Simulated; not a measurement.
**Geometry relaxation of Pt12S (part 1 of 2)**

System: Pt12S (slab, 13 atoms in the cell).
Method: DFT PBE, scalar-relativistic, plane waves, PAW, PAW set soft_1, no spin polarisation.

The structure derives from an entry of the Crystallography Open Database. The input holds or restrains some coordinates.

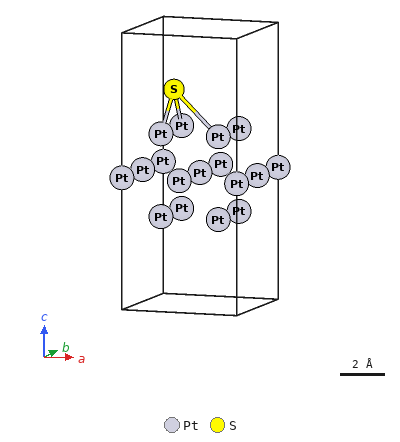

*The input geometry (ball-and-stick view of the cell of the calculation, with the vacuum cut short, seen slightly off an axis). An atom can appear more than once, as a periodic image.*

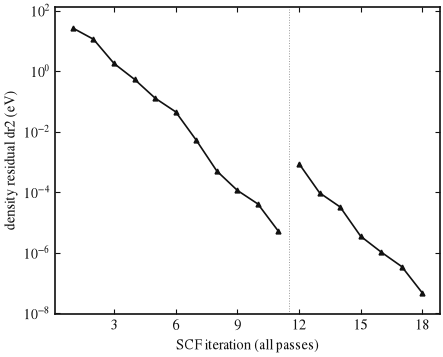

*Convergence of the self-consistent field: density residual dr2 against the SCF iteration. The dotted lines part the SCF passes of the relaxation: geometry steps, rejected trials and re-solves on a re-selected basis.*

The passes take 11 and 7 iterations.

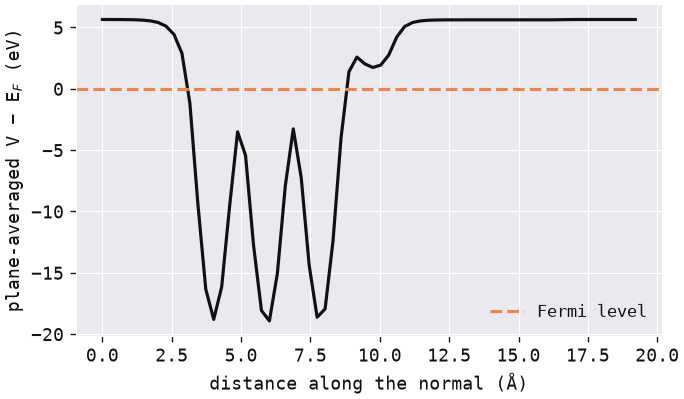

*Plane average of the electrostatic potential energy of an electron across the cell, from the Fermi level.*

The vacuum level lies 5.62 eV above the Fermi level on the upper side and 5.65 eV on the lower.

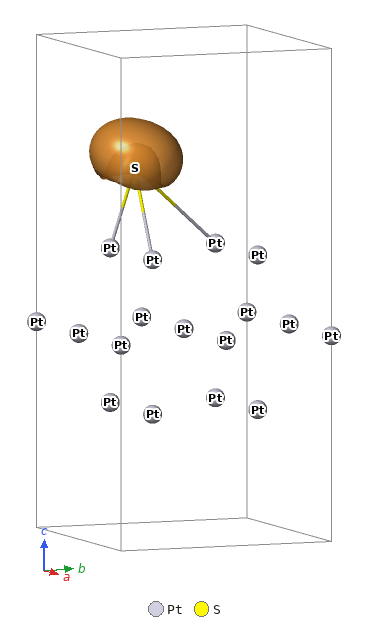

*Isosurface of the electron localisation function at 0.8 (orange), seen slightly off an axis. Core shells and regions of very low density are left out. Sticks mark near contacts.*

Profiles from the grid: Pt–S (2.13 Å): the ELF is about 0.45 at the midpoint. In a PAW calculation such maps are meaningful between the atoms, not at the nuclei.

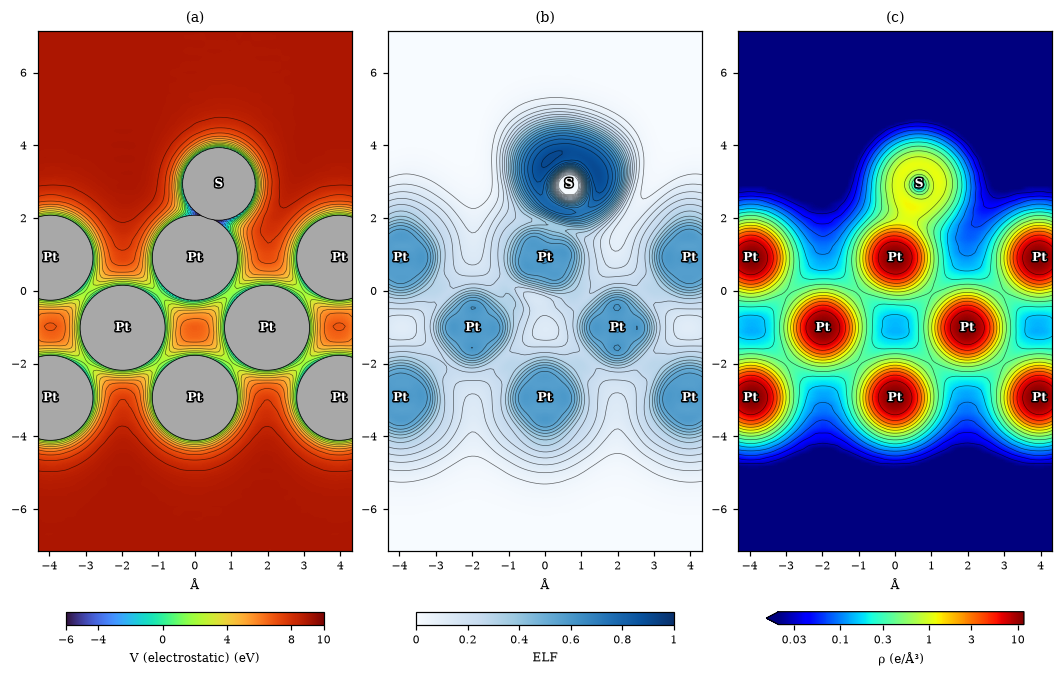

*(a) electrostatic potential (local pseudopotential plus Hartree) felt by an electron; (b) ELF; (c) valence charge density (pseudo) on the (11̄0) plane of the calculation cell, a cut from vacuum to vacuum. Grey discs, where drawn, cover atomic cores.*

Pt–S (2.13 Å): the density is about 1.1 e/Å³ at the midpoint; the ELF is about 0.45 at the midpoint. The density dies away to nearly zero in the vacuum. The strong features right at Pt lie inside the PAW spheres (semicore, d or f shells) and say nothing about bonding.

These pictures come from the run below.

Input:
```yaml
crystal:
  lattice:
    - [5.6143281323, 0.0, 0.0]
    - [0.0, 5.6143281323, 0.0]
    - [0.0, 0.0, 19.3513792169]
  atoms:
    - { symbol: Pt, position: [0.25, 0.25, 0.206703613] }
    - { symbol: Pt, position: [0.25, 0.75, 0.206703613] }
    - { symbol: Pt, position: [0.75, 0.25, 0.206703613] }
    - { symbol: Pt, position: [0.75, 0.75, 0.206703613] }
    - { symbol: Pt, position: [0.0, 0.0, 0.3062504943] }
    - { symbol: Pt, position: [0.0, 0.5, 0.3062504943] }
    - { symbol: Pt, position: [0.5, 0.0, 0.3062504943] }
    - { symbol: Pt, position: [0.5, 0.5, 0.3062504943] }
    - { symbol: Pt, position: [0.25, 0.25, 0.4057271127] }
    - { symbol: Pt, position: [0.25, 0.75, 0.4057271127] }
    - { symbol: Pt, position: [0.75, 0.25, 0.4057271127] }
    - { symbol: Pt, position: [0.75, 0.75, 0.4057271127] }
    - { symbol: S, position: [0.3333333333, 0.3333333333, 0.5103995985] }
basis:
  ecutwfc: 420
kpoints:
  mp_grid: { grid: [5, 5, 1] }
hamiltonian:
  xc: pbe
  pseudopotentials: { kind: paw, paw: { folder: soft_1 } }
scf:
  occupations: { method: gaussian, width: 0.1 }
output:
  forces: true
  eigenvalues: true
  write_density: true
  write_potential: true
  elf: true
  volumetric_format: npy
relax:
  adjacent_minimum: "off"
  f_tol: 0.025
  max_steps: 16
  constraints:
    - { sites: [0, 1, 2, 3, 4, 5, 6, 7, 8, 9, 10, 11] }
    - { sites: [12], fix: xy }
efield:
  axis: 3
  dipole_correction: true
  ramp_width: 0.04
```

Launched with:
```bash
dft run input.yaml --threads 8 --pin off --max-ram 22528MiB --backend cpu --events-out ev --progress --plain --runs-dir out
```

What the program printed:
```
Engine: dft, aarch64-unknown-linux-gnu
Pseudopotentials: kind: paw
Pseudopotential: Pt, paw, valence charge 18, recommended cutoff 420 eV (normal), [file]
Pseudopotential: S, paw, valence charge 6, recommended cutoff 420 eV (normal), [file]
Functional definition: PBE
  parameter kappa = 0.804
  parameter beta = 0.06672455060314922
  exchange = pbe_x(kappa = kappa, mu = beta*pi^2/3)
  correlation = pbe_c(beta = beta)
Crystal: 13 atoms, lattice volume = 609.969 Å³
Basis set: ecut = 420 eV, 11901 PW (Γ), exchange–correlation on 80×80×270 points (8 copies of the dense FFT grid, shifted against one another)
Bands: 134, of which v1, the nominal top of the filled ones, is band 111 counted from 1 (110 counted from 0)
Symmetry: 2 space group operations
Space group: Cm (ITA 8), of the structure as read, at distance tolerance 8.5e-5 Å
k-points: 9 of 25 (time reversal used)
Non-local potential: Pt, projectors of the file, l = 0: 3, l = 1: 2, l = 2: 2, l = 3: 1
Non-local potential: S, projectors of the file, l = 0: 2, l = 1: 2, l = 2: 1
PAW form: soft (Blöchl's): semilocal exchange-correlation on the pseudo side does not see the compensation charge
PAW one-centre angular grid: Pt, 590 points (default); XC on 64 Gauss nodes
PAW one-centre angular grid: S, 110 points (default); XC on 64 Gauss nodes
Initial density: superposition of atomic densities (neutral atoms: chi_scale 0, normalization atom)
Initial wavefunctions: pseudopotential atomic-orbital guess
Functional: x = pbe(κ = 0.804, μ = 0.2195149727645171), c = pbe(β = 0.06672455060314922)
SCF iter   1: F=—  HF=-151196.371398 eV  |F-HF|=—  |Δ(HF+E_count)|=         —  Δρ=5.38e-2  dr2=2.64e1  ethr=3.10e-3  p=0.000 e·Å  D=4.58e-6 V/Å  ΔV_dip=-0.00 eV  dr2_dipole=8.42e-1  V_vac-E_F(+/−)=4.73/4.73 eV  ⟨swp⟩=8.3  Hψ=5292  notcnv=0  defer=25
efield: sawtooth ramp at fractional position 0.8386 (placed from the atoms, in the widest stretch of the axis that holds none; the zero of the levels goes with the place), width 0.0400; the density the first Hamiltonian is built on has a dipole p = 0.000 e·Å; the dipole correction subtracts the counter field D = 4.58e-6 V/Å, which shifts the + side's vacuum level by -0.00 eV against the − side's; the planar-averaged density in the ramp window peaks in size at 7.6e-6 e/Å³
preconditioner: auto → LDOS  [metal: Δε(μ)=0.012 eV  Ē_g=6.768 eV  σ=0.100 eV  W_gap=0.07  n_scr=122 (ndim 8)  ℏωp=16.9 eV  f_vac=0.587  D(μ)=21.32/eV (n_scr^D=154)  β→1.0]
SCF iter   2: F=—  HF=-151194.786024 eV  |F-HF|=—  |Δ(HF+E_count)|=    1.59e0  Δρ=4.06e-2  dr2=1.13e1  ethr=3.10e-3  p=0.063 e·Å  D=1.88e-2 V/Å  ΔV_dip=-0.36 eV  dr2_dipole=2.76e-1  V_vac-E_F(+/−)=5.62/5.98 eV  ⟨swp⟩=3.0  Hψ=3142  notcnv=0  defer=111
SCF iter   3: F=—  HF=-151191.866819 eV  |F-HF|=—  |Δ(HF+E_count)|=    2.92e0  Δρ=1.18e-2  dr2=1.79e0  ethr=3.10e-3  p=0.053 e·Å  D=1.57e-2 V/Å  ΔV_dip=-0.30 eV  dr2_dipole=1.31e-1  V_vac-E_F(+/−)=5.37/5.67 eV  ⟨swp⟩=2.0  Hψ=2351  notcnv=0  defer=112
SCF iter   4: F=—  HF=-151191.656645 eV  |F-HF|=—  |Δ(HF+E_count)|=   2.10e-1  Δρ=4.88e-3  dr2=5.33e-1  ethr=8.08e-4  p=0.015 e·Å  D=4.43e-3 V/Å  ΔV_dip=-0.09 eV  dr2_dipole=5.76e-4  V_vac-E_F(+/−)=5.50/5.59 eV  ⟨swp⟩=2.0  Hψ=1968  notcnv=0  defer=112
SCF iter   5: F=—  HF=-151191.621301 eV  |F-HF|=—  |Δ(HF+E_count)|=   3.53e-2  Δρ=2.78e-3  dr2=1.28e-1  ethr=2.40e-4  p=0.013 e·Å  D=4.00e-3 V/Å  ΔV_dip=-0.08 eV  dr2_dipole=1.14e-2  V_vac-E_F(+/−)=5.60/5.68 eV  ⟨swp⟩=2.0  Hψ=1449  notcnv=0  defer=112
SCF iter   6: F=—  HF=-151191.616706 eV  |F-HF|=—  |Δ(HF+E_count)|=   4.59e-3  Δρ=1.58e-3  dr2=4.52e-2  ethr=5.78e-5  p=0.008 e·Å  D=2.45e-3 V/Å  ΔV_dip=-0.05 eV  dr2_dipole=4.47e-3  V_vac-E_F(+/−)=5.60/5.65 eV  ⟨swp⟩=1.4  Hψ=1160  notcnv=0  defer=112
SCF iter   7: F=—  HF=-151191.615054 eV  |F-HF|=—  |Δ(HF+E_count)|=   1.65e-3  Δρ=5.23e-4  dr2=5.23e-3  ethr=2.04e-5  p=0.006 e·Å  D=1.72e-3 V/Å  ΔV_dip=-0.03 eV  dr2_dipole=3.87e-4  V_vac-E_F(+/−)=5.61/5.65 eV  ⟨swp⟩=1.7  Hψ=1405  notcnv=0  defer=112
SCF iter   8: F=—  HF=-151191.614507 eV  |F-HF|=—  |Δ(HF+E_count)|=   5.47e-4  Δρ=1.70e-4  dr2=5.02e-4  ethr=2.36e-6  p=0.006 e·Å  D=1.66e-3 V/Å  ΔV_dip=-0.03 eV  dr2_dipole=1.64e-5  V_vac-E_F(+/−)=5.62/5.65 eV  ⟨swp⟩=2.1  Hψ=1656  notcnv=0  defer=112
SCF iter   9: F=—  HF=-151191.614535 eV  |F-HF|=—  |Δ(HF+E_count)|=   2.85e-5  Δρ=7.69e-5  dr2=1.15e-4  ethr=2.26e-7  p=0.006 e·Å  D=1.78e-3 V/Å  ΔV_dip=-0.03 eV  dr2_dipole=1.28e-5  V_vac-E_F(+/−)=5.61/5.65 eV  ⟨swp⟩=1.8  Hψ=1537  notcnv=0  defer=112
SCF iter  10: F=—  HF=-151191.614539 eV  |F-HF|=—  |Δ(HF+E_count)|=   3.59e-6  Δρ=4.75e-5  dr2=4.09e-5  ethr=5.17e-8  p=0.006 e·Å  D=1.76e-3 V/Å  ΔV_dip=-0.03 eV  dr2_dipole=4.55e-6  V_vac-E_F(+/−)=5.61/5.65 eV  ⟨swp⟩=1.4  Hψ=1240  notcnv=0  defer=112
SCF iter  11: F=-151191.614536 eV  HF=-151191.614541 eV  |F-HF|=4.61e-6  |Δ(HF+E_count)|=   1.80e-6  Δρ=1.54e-5  dr2=5.11e-6  ethr=7.04e-9  p=0.006 e·Å  D=1.71e-3 V/Å  ΔV_dip=-0.03 eV  dr2_dipole=5.57e-7  V_vac-E_F(+/−)=5.61/5.65 eV  ⟨swp⟩=25.4  Hψ=12153  notcnv=0
SCF 1 converged in 11 iterations: F = -151191.614536 eV  dr2 = 5.11e-6
  greatest PAW one-centre occupation: 1.000 electrons in one spin orbital (limit 2), on the Pt atom at site 8 (counted from 0), in its partial waves of l = 0
relax step   1: F+E_penalty+E_count = -151191.61453610 eV  Δ(F+E_penalty+E_count) = +0.000e0 eV  max|allowed force component| = 5.927e-2 eV/Å  Δτ_max = 0.0000 Å  (11 SCF iters, dr2 threshold 1.56e-5 eV, accepted)
Initial density: handed on by an earlier stage of this run
Initial wavefunctions: those handed on with the density
iter 1 solved again at ethr=3.95e-7 eV; its pass at ethr=3.10e-3 eV (dr2=8.77e-4 eV) is discarded
SCF iter   1: F=—  HF=-151191.614921 eV  |F-HF|=—  |Δ(HF+E_count)|=         —  Δρ=1.52e-4  dr2=8.78e-4  ethr=3.95e-7  p=0.006 e·Å  D=1.71e-3 V/Å  ΔV_dip=-0.03 eV  dr2_dipole=3.15e-4  V_vac-E_F(+/−)=5.61/5.65 eV  ⟨swp⟩=2.0  Hψ=3000  notcnv=0
efield: sawtooth ramp at fractional position 0.8386 (handed on by an earlier solve), width 0.0400; the density the first Hamiltonian is built on has a dipole p = 0.006 e·Å; the dipole correction subtracts the counter field D = 1.71e-3 V/Å, which shifts the + side's vacuum level by -0.03 eV against the − side's; the planar-averaged density in the ramp window peaks in size at 8.0e-6 e/Å³
preconditioner: auto → LDOS  [metal: Δε(μ)=0.006 eV  Ē_g=6.930 eV  σ=0.100 eV  W_gap=0.03  n_scr=122 (ndim 8)  ℏωp=16.9 eV  f_vac=0.587  D(μ)=30.15/eV (n_scr^D=286)  β→1.0]
SCF iter   2: F=—  HF=-151191.614898 eV  |F-HF|=—  |Δ(HF+E_count)|=   2.22e-5  Δρ=5.70e-5  dr2=9.54e-5  ethr=3.95e-7  p=0.005 e·Å  D=1.52e-3 V/Å  ΔV_dip=-0.03 eV  dr2_dipole=2.83e-5  V_vac-E_F(+/−)=5.62/5.65 eV  ⟨swp⟩=1.3  Hψ=1102  notcnv=0
SCF iter   3: F=—  HF=-151191.614644 eV  |F-HF|=—  |Δ(HF+E_count)|=   2.55e-4  Δρ=5.04e-5  dr2=3.26e-5  ethr=4.30e-8  p=0.005 e·Å  D=1.48e-3 V/Å  ΔV_dip=-0.03 eV  dr2_dipole=1.84e-6  V_vac-E_F(+/−)=5.62/5.65 eV  ⟨swp⟩=2.8  Hψ=2047  notcnv=0
SCF iter   4: F=—  HF=-151191.614637 eV  |F-HF|=—  |Δ(HF+E_count)|=   6.12e-6  Δρ=1.32e-5  dr2=3.51e-6  ethr=1.47e-8  p=0.005 e·Å  D=1.46e-3 V/Å  ΔV_dip=-0.03 eV  dr2_dipole=4.98e-8  V_vac-E_F(+/−)=5.62/5.65 eV  ⟨swp⟩=2.8  Hψ=2049  notcnv=0
SCF iter   5: F=—  HF=-151191.614637 eV  |F-HF|=—  |Δ(HF+E_count)|=   2.52e-7  Δρ=8.33e-6  dr2=1.05e-6  ethr=1.58e-9  p=0.005 e·Å  D=1.46e-3 V/Å  ΔV_dip=-0.03 eV  dr2_dipole=2.59e-10  V_vac-E_F(+/−)=5.62/5.65 eV  ⟨swp⟩=3.0  Hψ=1914  notcnv=0
SCF iter   6: F=—  HF=-151191.614637 eV  |F-HF|=—  |Δ(HF+E_count)|=   8.58e-8  Δρ=4.89e-6  dr2=3.49e-7  ethr=4.73e-10  p=0.005 e·Å  D=1.46e-3 V/Å  ΔV_dip=-0.03 eV  dr2_dipole=2.00e-9  V_vac-E_F(+/−)=5.62/5.65 eV  ⟨swp⟩=1.1  Hψ=1095  notcnv=0
SCF iter   7: F=-151191.614637 eV  HF=-151191.614637 eV  |F-HF|=6.06e-8  |Δ(HF+E_count)|=   1.34e-7  Δρ=1.67e-6  dr2=4.70e-8  ethr=4.50e-11  p=0.005 e·Å  D=1.45e-3 V/Å  ΔV_dip=-0.03 eV  dr2_dipole=7.16e-12  V_vac-E_F(+/−)=5.62/5.65 eV  ⟨swp⟩=15.2  Hψ=10021  notcnv=0
SCF 2 converged in 7 iterations: F = -151191.614637 eV  dr2 = 4.70e-8
```

Timing: the PBE relaxation behind this (13 atoms in its input) needed 50 s of wall time on 8 threads of Arm Neoverse N1, with a peak memory of 3.1 GiB. The host was shared, so the time is rough. The program was a development build.
